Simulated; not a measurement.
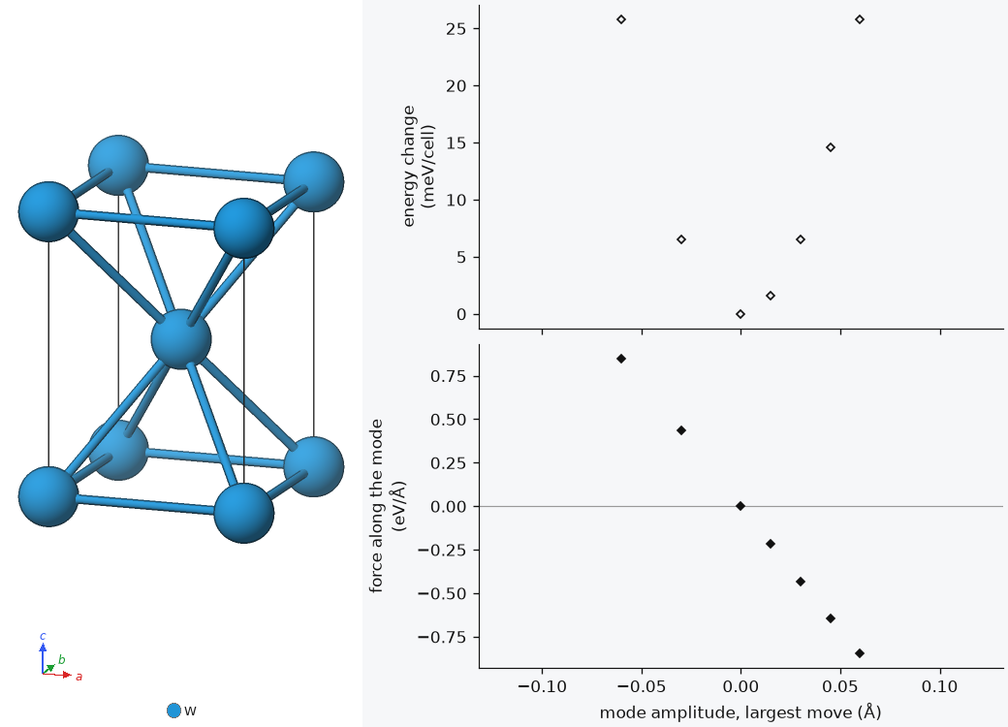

The picture above shows the energy change and force along the mode against mode amplitude for W, space group Fm-3m (No. 225). The cell is drawn beside the plot.

Structure:
```
CELL_PARAMETERS angstrom
0.00000 -2.00858 -2.00858
0.00000 2.00858 -2.00858
4.01715 0.00000 0.00000
ATOMIC_POSITIONS crystal
W 0.50000 0.50000 0.50000
W 0.00000 0.00000 0.00000
```

Displacement pattern for amplitude 1 (x, y, z for each atom, in the order of the cell):
```tsv
atom	x	y	z
W1	0.00	0.00	1.00
W2	0.00	0.00	-1.00
```

How it was computed, with an electronic-structure code: a normal mode of the cell frozen into a crystal at growing amplitude, by plane-wave density functional theory with PAW datasets, free energies less that of the undisturbed cell; scalar-relativistic. Level: r2SCAN, no spin polarisation.

| setting | value |
| --- | --- |
| wave cutoff | 500 eV |
| k mesh | 22×22×16 |
| occupations | Gaussian |
| smearing width | 0.15 eV |
| k shift | (0, 0, 0) (mesh steps) |
| start | relaxed |

The points at mode amplitude −0.09, −0.03, 0.06 and 0.12 follow from computed ones by symmetry.

The points at mode amplitude −0.120 Å, −0.090 Å, 0.075 Å, 0.090 Å, 0.105 Å and 0.120 Å are left out of the plot. What values does the calculation give there?

```tsv
mode amplitude, largest move (Å)	energy change (meV/cell)	force along the mode (eV/Å)
-0.120	99.6	1.60
-0.090	57.0	1.23
0.075	40.0	-1.04
0.090	57.0	-1.23
0.105	76.9	-1.42
0.120	99.6	-1.60
```

Run times: 9 of the runs behind this (r2SCAN single point; inputs of 2 atoms) took 12 to 22 s of wall time each (median 20 s), on 2 threads of virtual AMD Turin (Zen 5). Launch command: `dft run input.yaml --threads 2 --pin off --max-ram 5120MiB --backend cpu --events-out ev --progress --plain --runs-dir out`. The hosts were shared, and the program was a development build.
